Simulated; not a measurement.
## Geometry relaxation, with input and output: In₉Ga₈As₁₅ (part 3 of 3)

The same run, continued: In₉Ga₈As₁₅ (defect cell, 32 atoms in the cell); DFT PBE, scalar-relativistic, plane waves, PAW, no spin polarisation; cutoff 420 eV, 3×3×3 k-mesh, Gaussian smearing of 0.1 eV. The structure derives from a Materials Project entry. It belongs to a series of runs on one base structure; here: In on a As site (g), charge +0, atoms relaxed at the host's cell.

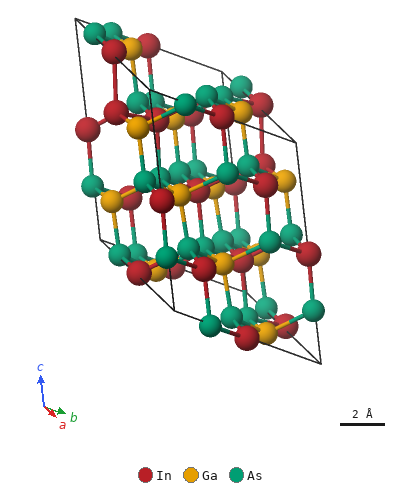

Figure 1. The geometry at step 4 of the log (ball-and-stick view of the cell of the calculation, seen slightly off an axis).

**What the program printed, continued**
```
  k-point 7: bands = ["-27.8442", "-27.8442", "-27.8398", "-27.8398", "-27.8363", "-27.8363", "-27.8263", "-27.8263", "-27.8216", "-27.8216", ... 58 levels left out ..., "-27.6609", "-27.6586", "-27.6586", "-27.6516", "-27.6516", "-27.6514", "-27.6514", "-7.4540", "-7.4516", "-7.4434", "-7.4413", "-7.4349", "-7.4348", "-7.4317", "-7.4307", "-7.4121", "-7.4119", "-7.4101", "-7.4050", "-7.4004", "-7.3924", "-7.3876", "-7.3780", "-7.3775", "-7.3687", "-7.3663", "-7.3663", "-7.3641", "-7.3601",
      "-7.3534", "-7.3499", "-7.3499", "-7.3469", "-7.3273", "-7.3239", "-7.3137", "-7.3100", "-7.1893", "-7.1834", "-7.1234", "-7.1223", "-7.1177", "-7.1088", "-7.1058", "-7.0673", "-7.0534", "-7.0472", "-7.0412", "-7.0386", "-7.0287", "-7.0231", "-7.0170", "-7.0136", "-7.0084", "-7.0080", "-7.0048", "-6.9981", "-6.9870", "-6.9846", "-6.9805", "-6.9725", "-6.9706", "-6.9670", "-6.9402", "-6.9363", "-6.9357", "-6.9353", "-6.9202", "-6.9187",
      "-6.9178", "-6.9164", "-6.9098", "-6.9028", "-6.8968", "-6.8843", "-6.8834", "-6.8718", "-6.8625", "-6.8617", "-6.8563", "-6.8544", "-6.8474", "-6.8463", "-6.8460", "-6.8452", "-6.8422", "-6.8359", "-6.5033", "-6.4867", "-6.4274", "-6.3916", "-6.3790", "-4.2461", "-3.7970", "-3.7658", "-3.7544", "-3.5943", "-3.2745", "-3.2118", "-3.1865", "-3.1653", "-2.9503", "-2.6736", "-2.6673", "-2.6510", "-2.6140", "-2.5620", "0.7035", "0.8738",
      "1.3744", "1.4065", "1.4217", "1.4401", "1.6379", "1.6857", "1.7870", "1.9846", "2.0094", "2.5198", "3.2191", "3.2378", "3.2936", "3.8401", "4.1101", "4.1763", "4.2025", "4.2449", "4.5449", "4.5630", "4.6025", "4.6307", "4.8606", "4.9318", "4.9531", "4.9823", "5.1695", "5.3638", "5.4410", "5.6165", "5.6441", "5.6643", "5.7169", "5.7320", "5.8491", "5.9508", "6.0052", "6.0339", "6.0832", "6.1071",
      "6.1103", "6.4134", "6.5697", "6.5827", "7.0124", "7.2282", "7.7091", "8.4776", "8.5804", "8.9914", "9.0528", "9.2287", "9.4218", "9.8391", "9.8537", "10.0267", "10.1128", "10.1411", "10.2181", "10.2451", "10.2485", "10.3330", "10.5072", "10.5369", "10.5656", "10.7512", "10.8467", "10.9713", "11.0329", "11.1066", "11.1747", "11.6161", "11.6721", "11.8831", "11.8908", "11.9498", "12.0015", "12.0480", "12.1350", "12.2041",
      "12.2198", "12.2533", "12.3537", "12.4308", "12.4322", "12.4948", "12.5899", "12.6937", "12.7023", "12.9452", "12.9768"]
--- Relaxed structure (6 steps of the walk, 6 accepted, 0 SCFs on fresh bases) ---
  F+E_penalty+E_count = -153493.59558855 eV   max|allowed force component| = 9.055e-3 eV/Å
  atoms:
    - { symbol: In, position: [0.5, 0.019166015172587286, 0.012267452891090547] }
    - { symbol: In, position: [-0.0041142090438838885, 0.24390044445811251, 0.24566732125006638] }
    - { symbol: In, position: [0.5, 0.26226745289109066, 0.7691660151725872] }
    - { symbol: In, position: [0.5, 0.7524382155067364, 0.24651910263089216] }
    - { symbol: In, position: [0.0041142090438838885, -0.00021846970604977312, 0.4980146535019964] }
    - { symbol: In, position: [-0.0041142090438838885, 0.4956673212500663, -0.006099555541887458] }
    - { symbol: In, position: [0.5, 0.49651910263089216, 0.5024382155067363] }
    - { symbol: In, position: [0.0041142090438838885, 0.7480146535019964, 0.7497815302939502] }
    - { symbol: Ga, position: [0.23552026319897024, 0.735027677741224, 0.485027677741224] }
    - { symbol: Ga, position: [0.7644797368010298, -0.0004925854577462127, 0.7495074145422538] }
    - { symbol: Ga, position: [0.24969269480648, -0.0022902199484992163, 0.2525367775054128] }
    - { symbol: Ga, position: [0.24969269480648, 0.5025367775054128, 0.7477097800515007] }
    - { symbol: Ga, position: [0.75030730519352, 0.7528440826989328, -0.001982914754979175] }
    - { symbol: Ga, position: [0.75030730519352, 0.2480170852450208, 0.5028440826989328] }
    - { symbol: Ga, position: [0.2518523666713006, 0.25517091543886417, 0.005170915438864179] }
    - { symbol: Ga, position: [0.7481476333286992, 0.5033185487675634, 0.2533185487675635] }
    - { symbol: In, position: [0.5, 0.9759843641582259, 0.7259843641582259] }
    - { symbol: As, position: [0.0029784632996070043, 0.2415747866430552, 0.9915747866430552] }
    - { symbol: As, position: [0.5, 0.2345467979965005, 0.4986906507688732] }
    - { symbol: As, position: [0.5, 0.7486906507688733, 0.9845467979965006] }
    - { symbol: As, position: [-2.9154554691272586e-20, 0.9883718832008943, 0.2383718832008943] }
    - { symbol: As, position: [-2.9154554691272586e-20, 0.4883718832008942, 0.7383718832008942] }
    - { symbol: As, position: [0.5, 0.49267810091098047, 0.24267810091098047] }
    - { symbol: As, position: [-0.0029784632996070043, 0.738596323343448, 0.48859632334344805] }
    - { symbol: As, position: [0.24502021902962606, 0.2630483433485431, 0.7623784428674576] }
    - { symbol: As, position: [0.7549797809703739, 0.5180281243189171, 0.017358223837831588] }
    - { symbol: As, position: [0.24501930391085125, 0.5009485517361891, 0.5033132810287496] }
    - { symbol: As, position: [0.24502021902962606, 0.012378442867457692, 0.013048343348543087] }
    - { symbol: As, position: [0.7549797809703739, 0.26735822383783164, 0.26802812431891704] }
    - { symbol: As, position: [0.7549806960891489, 0.755929247825338, 0.7582939771178984] }
    - { symbol: As, position: [0.24501930391085125, 0.7533132810287496, 0.25094855173618913] }
    - { symbol: As, position: [0.7549806960891489, 0.008293977117898255, 0.5059292478253378] }
```

**Trajectory as extended XYZ (Å, eV, eV/Å), 6 frames, from step=1 to step=6**
```
32
Lattice="0.0000 -8.4182 5.9997 -8.4182 0.0000 -5.9997 8.4182 0.0000 -5.9997" Properties=species:S:1:pos:R:3:forces:R:3 step=1 energy=-153493.29125
In    0.0000   -4.2091    2.9999    0.6344   0.0000  -0.8050
In    0.0000    0.0000   -2.9999    0.0029  -0.0072   0.0509
In    4.2091   -4.2091   -2.9999   -0.6344   0.0000  -0.8050
In   -4.2091   -4.2091   -2.9999    0.0573   0.0000  -0.1372
In    4.2091    0.0000   -2.9999   -0.0029   0.0072   0.0509
In   -4.2091    0.0000   -2.9999   -0.0029  -0.0072   0.0509
In    0.0000   -4.2091   -2.9999   -0.0573   0.0000  -0.1372
In    0.0000    0.0000   -8.9996    0.0029   0.0072   0.0509
Ga   -2.1045   -2.1045   -5.9997    0.0000   0.7114   0.2942
Ga    6.3136   -6.3136    0.0000    0.0000  -0.7114   0.2942
Ga    2.1045   -2.1045    0.0000    0.0347   0.0643   0.0289
Ga    2.1045   -2.1045   -5.9997   -0.0347   0.0643   0.0289
Ga   -6.3136   -6.3136    0.0000   -0.0347  -0.0643   0.0289
Ga    2.1045   -6.3136    0.0000    0.0347  -0.0643   0.0289
Ga   -2.1045   -2.1045    0.0000    0.0000   0.0095  -0.0778
Ga   -2.1045   -6.3136    0.0000    0.0000  -0.0095  -0.0778
In   -2.1045   -4.2091   -7.3841    0.0000   0.0000   0.5029
As    6.3136    0.0000   -7.3841    0.0000  -0.1278   0.0965
As    2.1045   -4.2091   -1.3843    0.0195   0.0000   0.1332
As    2.1045   -4.2091   -7.3841   -0.0195   0.0000   0.1332
As   -6.3136    0.0000   -7.3841    0.0000   0.0000   0.0039
As    2.1045    0.0000   -7.3841    0.0000   0.0000   0.0039
As   -2.1045   -4.2091   -1.3843    0.0000   0.0000   0.1197
As   -2.1045    0.0000   -7.3841    0.0000   0.1278   0.0965
As    4.2091   -2.1045   -4.6154   -0.0314   0.0068  -0.0557
As   -4.2091   -6.3136    1.3843   -0.0314  -0.0068  -0.0557
As    0.0000   -2.1045   -4.6154    0.0735   0.0720   0.0663
As    0.0000   -2.1045    1.3843    0.0314   0.0068  -0.0557
As    0.0000   -6.3136    1.3843    0.0314  -0.0068  -0.0557
As    0.0000   -6.3136   -4.6154    0.0735  -0.0720   0.0663
As   -4.2091   -2.1045   -4.6154   -0.0735   0.0720   0.0663
As    4.2091   -6.3136    1.3843   -0.0735  -0.0720   0.0663
32
Lattice="0.0000 -8.4182 5.9997 -8.4182 0.0000 -5.9997 8.4182 0.0000 -5.9997" Properties=species:S:1:pos:R:3:forces:R:3 step=2 energy=-153493.53349
In    0.1115   -4.2091    2.8425   -0.2822   0.0000   0.1717
In   -0.0003    0.0205   -2.9701    0.0511   0.0341   0.0691
In    4.0975   -4.2091   -3.1573    0.2822   0.0000   0.1717
In   -4.2034   -4.2091   -3.0281    0.0185   0.0000   0.0281
In    4.2094   -0.0205   -2.9701   -0.0511  -0.0341   0.0691
In   -4.2087    0.0205   -2.9701   -0.0511   0.0341   0.0691
In   -0.0057   -4.2091   -3.0281   -0.0185   0.0000   0.0281
In   -0.0003   -0.0205   -8.9698    0.0511  -0.0341   0.0691
Ga   -2.1045   -1.9788   -5.9277    0.0000  -0.0834  -0.1480
Ga    6.3136   -6.4393    0.0721    0.0000   0.0834  -0.1480
Ga    2.1278   -2.0901   -0.0030    0.0281   0.0716  -0.0367
Ga    2.0813   -2.0901   -6.0027   -0.0281   0.0716  -0.0367
Ga   -6.3369   -6.3280   -0.0030   -0.0281  -0.0716  -0.0367
Ga    2.1278   -6.3280   -0.0030    0.0281  -0.0716  -0.0367
Ga   -2.1045   -2.1289   -0.0043    0.0000  -0.0865  -0.1011
Ga   -2.1045   -6.2893   -0.0043    0.0000   0.0865  -0.1011
In   -2.1045   -4.2091   -7.2839    0.0000   0.0000  -0.1451
As    6.3136   -0.0594   -7.3730    0.0000   0.0716   0.0518
As    2.1013   -4.2091   -1.3714    0.1525   0.0000  -0.0161
As    2.1077   -4.2091   -7.3711   -0.1525   0.0000  -0.0161
As   -6.3136    0.0000   -7.3843    0.0000   0.0000   0.0480
As    2.1045    0.0000   -7.3843    0.0000   0.0000   0.0480
As   -2.1045   -4.2091   -1.3930    0.0000   0.0000   0.0449
As   -2.1045    0.0594   -7.3730    0.0000  -0.0716   0.0518
As    4.1924   -2.0688   -4.6585    0.0429   0.0270   0.0275
As   -4.2258   -6.3494    1.3413    0.0429  -0.0270   0.0275
As    0.0165   -2.0572   -4.5750    0.0192  -0.0730  -0.0521
As    0.0167   -2.0688    1.3413   -0.0429   0.0270   0.0275
As    0.0167   -6.3494    1.3413   -0.0429  -0.0270   0.0275
As    0.0165   -6.3609   -4.5750    0.0192   0.0730  -0.0521
As   -4.2256   -2.0572   -4.5750   -0.0192  -0.0730  -0.0521
As    4.1925   -6.3609    1.4247   -0.0192   0.0730  -0.0521
32
Lattice="0.0000 -8.4182 5.9997 -8.4182 0.0000 -5.9997 8.4182 0.0000 -5.9997" Properties=species:S:1:pos:R:3:forces:R:3 step=3 energy=-153493.57935
In    0.0207   -4.2091    2.8603    0.0329   0.0000  -0.1276
In    0.0071    0.0183   -2.9630   -0.0174  -0.0059  -0.0264
In    4.1884   -4.2091   -3.1394   -0.0329   0.0000  -0.1276
In   -4.2243   -4.2091   -3.0132   -0.0607   0.0000   0.0050
In    4.2020   -0.0183   -2.9630    0.0174   0.0059  -0.0264
In   -4.2162    0.0183   -2.9630    0.0174  -0.0059  -0.0264
In    0.0152   -4.2091   -3.0132    0.0607   0.0000   0.0050
In    0.0071   -0.0183   -8.9627   -0.0174   0.0059  -0.0264
Ga   -2.1045   -1.9966   -5.9443    0.0000  -0.0030  -0.0101
Ga    6.3136   -6.4216    0.0554    0.0000   0.0030  -0.0101
Ga    2.1284   -2.0894   -0.0017    0.0122  -0.0219   0.0152
Ga    2.0807   -2.0894   -6.0014   -0.0122  -0.0219   0.0152
Ga   -6.3375   -6.3288   -0.0017   -0.0122   0.0219   0.0152
Ga    2.1284   -6.3288   -0.0017    0.0122   0.0219   0.0152
Ga   -2.1045   -2.1323   -0.0212    0.0000  -0.0047  -0.0137
Ga   -2.1045   -6.2859   -0.0212    0.0000   0.0047  -0.0137
In   -2.1045   -4.2091   -7.3044    0.0000   0.0000   0.2074
As    6.3136   -0.0490   -7.3717    0.0000   0.0372   0.0043
As    2.1593   -4.2091   -1.3786   -0.0160   0.0000  -0.0193
As    2.0497   -4.2091   -7.3784    0.0160   0.0000  -0.0193
As   -6.3136    0.0000   -7.3737    0.0000   0.0000   0.0208
As    2.1045    0.0000   -7.3737    0.0000   0.0000   0.0208
As   -2.1045   -4.2091   -1.4034    0.0000   0.0000   0.0397
As   -2.1045    0.0490   -7.3717    0.0000  -0.0372   0.0043
As    4.2030   -2.0672   -4.6569   -0.0072  -0.0104   0.0089
As   -4.2152   -6.3509    1.3428   -0.0072   0.0104   0.0089
As    0.0146   -2.0678   -4.5792    0.0041   0.0067   0.0109
As    0.0061   -2.0672    1.3428    0.0072  -0.0104   0.0089
As    0.0061   -6.3509    1.3428    0.0072   0.0104   0.0089
As    0.0146   -6.3503   -4.5792    0.0041  -0.0067   0.0109
As   -4.2236   -2.0678   -4.5792   -0.0041   0.0067   0.0109
As    4.1945   -6.3503    1.4206   -0.0041  -0.0067   0.0109
32
Lattice="0.0000 -8.4182 5.9997 -8.4182 0.0000 -5.9997 8.4182 0.0000 -5.9997" Properties=species:S:1:pos:R:3:forces:R:3 step=4 energy=-153493.59109
In   -0.0109   -4.2091    2.8292   -0.0013   0.0000  -0.0402
In    0.0091    0.0256   -2.9626    0.0059  -0.0017  -0.0032
In    4.2200   -4.2091   -3.1705    0.0013   0.0000  -0.0402
In   -4.2478   -4.2091   -2.9979    0.0240   0.0000  -0.0157
In    4.2000   -0.0256   -2.9626   -0.0059   0.0017  -0.0032
In   -4.2182    0.0256   -2.9626   -0.0059  -0.0017  -0.0032
In    0.0387   -4.2091   -2.9979   -0.0240   0.0000  -0.0157
In    0.0091   -0.0256   -8.9623    0.0059   0.0017  -0.0032
Ga   -2.1045   -1.9932   -5.9277    0.0000  -0.0198   0.0031
Ga    6.3136   -6.4249    0.0720    0.0000   0.0198   0.0031
Ga    2.1427   -2.0995   -0.0020   -0.0159   0.0304   0.0046
Ga    2.0664   -2.0995   -6.0017    0.0159   0.0304   0.0046
Ga   -6.3518   -6.3186   -0.0020    0.0159  -0.0304   0.0046
Ga    2.1427   -6.3186   -0.0020   -0.0159  -0.0304   0.0046
Ga   -2.1045   -2.1280   -0.0351    0.0000   0.0042  -0.0014
Ga   -2.1045   -6.2901   -0.0351    0.0000  -0.0042  -0.0014
In   -2.1045   -4.2091   -7.2687    0.0000   0.0000   0.0997
As    6.3136   -0.0356   -7.3724    0.0000   0.0036  -0.0086
As    2.1900   -4.2091   -1.3883    0.0313   0.0000  -0.0038
As    2.0190   -4.2091   -7.3881   -0.0313   0.0000  -0.0038
As   -6.3136    0.0000   -7.3670    0.0000   0.0000   0.0147
As    2.1045    0.0000   -7.3670    0.0000   0.0000   0.0147
As   -2.1045   -4.2091   -1.4074    0.0000   0.0000   0.0046
As   -2.1045    0.0356   -7.3724    0.0000  -0.0036  -0.0086
As    4.2001   -2.0635   -4.6703    0.0002   0.0032  -0.0068
As   -4.2181   -6.3546    1.3295    0.0002  -0.0032  -0.0068
As    0.0149   -2.0678   -4.5654   -0.0011   0.0011   0.0052
As    0.0090   -2.0635    1.3295   -0.0002   0.0032  -0.0068
As    0.0090   -6.3546    1.3295   -0.0002  -0.0032  -0.0068
As    0.0149   -6.3504   -4.5654   -0.0011  -0.0011   0.0052
As   -4.2240   -2.0678   -4.5654    0.0011   0.0011   0.0052
As    4.1942   -6.3504    1.4343    0.0011  -0.0011   0.0052
32
Lattice="0.0000 -8.4182 5.9997 -8.4182 0.0000 -5.9997 8.4182 0.0000 -5.9997" Properties=species:S:1:pos:R:3:forces:R:3 step=5 energy=-153493.59527
In   -0.0492   -4.2091    2.8067   -0.0115   0.0000   0.0146
In    0.0141    0.0308   -2.9614   -0.0065  -0.0012   0.0015
In    4.2582   -4.2091   -3.1930    0.0115   0.0000   0.0146
In   -4.2561   -4.2091   -2.9912   -0.0067   0.0000  -0.0026
In    4.1950   -0.0308   -2.9614    0.0065   0.0012   0.0015
In   -4.2231    0.0308   -2.9614    0.0065  -0.0012   0.0015
In    0.0471   -4.2091   -2.9912    0.0067   0.0000  -0.0026
In    0.0141   -0.0308   -8.9611   -0.0065   0.0012   0.0015
Ga   -2.1045   -1.9858   -5.9085    0.0000  -0.0052  -0.0004
Ga    6.3136   -6.4324    0.0913    0.0000   0.0052  -0.0004
Ga    2.1465   -2.1014   -0.0034   -0.0181   0.0045  -0.0049
Ga    2.0626   -2.1014   -6.0032    0.0181   0.0045  -0.0049
Ga   -6.3556   -6.3168   -0.0034    0.0181  -0.0045  -0.0049
Ga    2.1465   -6.3168   -0.0034   -0.0181  -0.0045  -0.0049
Ga   -2.1045   -2.1228   -0.0483    0.0000   0.0262   0.0048
Ga   -2.1045   -6.2953   -0.0483    0.0000  -0.0262   0.0048
In   -2.1045   -4.2091   -7.2217    0.0000   0.0000  -0.0050
As    6.3136   -0.0256   -7.3766    0.0000  -0.0098  -0.0080
As    2.2212   -4.2091   -1.3979    0.0016   0.0000  -0.0020
As    1.9879   -4.2091   -7.3976   -0.0016   0.0000  -0.0020
As   -6.3136    0.0000   -7.3625    0.0000   0.0000   0.0134
As    2.1045    0.0000   -7.3625    0.0000   0.0000   0.0134
As   -2.1045   -4.2091   -1.4098    0.0000   0.0000  -0.0072
As   -2.1045    0.0256   -7.3766    0.0000   0.0098  -0.0080
As    4.2025   -2.0589   -4.6807   -0.0049  -0.0056  -0.0089
As   -4.2157   -6.3593    1.3191   -0.0049   0.0056  -0.0089
As    0.0200   -2.0659   -4.5563   -0.0117   0.0056   0.0056
As    0.0066   -2.0589    1.3191    0.0049  -0.0056  -0.0089
As    0.0066   -6.3593    1.3191    0.0049   0.0056  -0.0089
As    0.0200   -6.3523   -4.5563   -0.0117  -0.0056   0.0056
As   -4.2290   -2.0659   -4.5563    0.0117   0.0056   0.0056
As    4.1891   -6.3523    1.4434    0.0117  -0.0056   0.0056
32
Lattice="0.0000 -8.4182 5.9997 -8.4182 0.0000 -5.9997 8.4182 0.0000 -5.9997" Properties=species:S:1:pos:R:3:forces:R:3 step=6 energy=-153493.59559
In   -0.0581   -4.2091    2.8113   -0.0011   0.0000   0.0001
In    0.0149    0.0346   -2.9620    0.0056   0.0018  -0.0008
In    4.2672   -4.2091   -3.1885    0.0011   0.0000   0.0001
In   -4.2589   -4.2091   -2.9936    0.0091   0.0000   0.0021
In    4.1942   -0.0346   -2.9620   -0.0056  -0.0018  -0.0008
In   -4.2240    0.0346   -2.9620   -0.0056   0.0018  -0.0008
In    0.0498   -4.2091   -2.9936   -0.0091   0.0000   0.0021
In    0.0149   -0.0346   -8.9617    0.0056  -0.0018  -0.0008
Ga   -2.1045   -1.9826   -5.9070    0.0000   0.0031   0.0020
Ga    6.3136   -6.4355    0.0928    0.0000  -0.0031   0.0020
Ga    2.1452   -2.1020   -0.0033   -0.0049  -0.0002  -0.0018
Ga    2.0639   -2.1020   -6.0031    0.0049  -0.0002  -0.0018
Ga   -6.3543   -6.3162   -0.0033    0.0049   0.0002  -0.0018
Ga    2.1452   -6.3162   -0.0033   -0.0049   0.0002  -0.0018
Ga   -2.1045   -2.1201   -0.0509    0.0000   0.0045   0.0000
Ga   -2.1045   -6.2980   -0.0509    0.0000  -0.0045   0.0000
In   -2.1045   -4.2091   -7.2115    0.0000   0.0000  -0.0018
As    6.3136   -0.0251   -7.3807    0.0000   0.0004   0.0081
As    2.2236   -4.2091   -1.3994    0.0015   0.0000   0.0035
As    1.9855   -4.2091   -7.3991   -0.0015   0.0000   0.0035
As   -6.3136    0.0000   -7.3601    0.0000   0.0000  -0.0040
As    2.1045    0.0000   -7.3601    0.0000   0.0000  -0.0040
As   -2.1045   -4.2091   -1.4121    0.0000   0.0000  -0.0083
As   -2.1045    0.0251   -7.3807    0.0000  -0.0004   0.0081
As    4.2034   -2.0626   -4.6822   -0.0018   0.0054   0.0011
As   -4.2147   -6.3555    1.3175   -0.0018  -0.0054   0.0011
As    0.0199   -2.0626   -4.5553    0.0002  -0.0055  -0.0019
As    0.0056   -2.0626    1.3175    0.0018   0.0054   0.0011
As    0.0056   -6.3555    1.3175    0.0018  -0.0054   0.0011
As    0.0199   -6.3556   -4.5553    0.0002   0.0055  -0.0019
As   -4.2290   -2.0626   -4.5553   -0.0002  -0.0055  -0.0019
As    4.1892   -6.3556    1.4445   -0.0002   0.0055  -0.0019
```

**Key numbers**

| quantity | value |
| --- | --- |
| outcome | converged |
| electrons treated | 446 |
| free energy | −153493.5956 eV |
| Fermi energy | 7.552 eV |
| gap on the k-point mesh | none (metallic) |
| final volume | 850.35 Å³ |
| largest force (length of the vector) at the end | 0.009 eV/Å |
| hardware | 4 threads of Arm Neoverse V2, 24 GiB of memory available, shared host |
| wall time | 12 min (CPU time 45 min) |
| peak memory | 4.7 GiB |
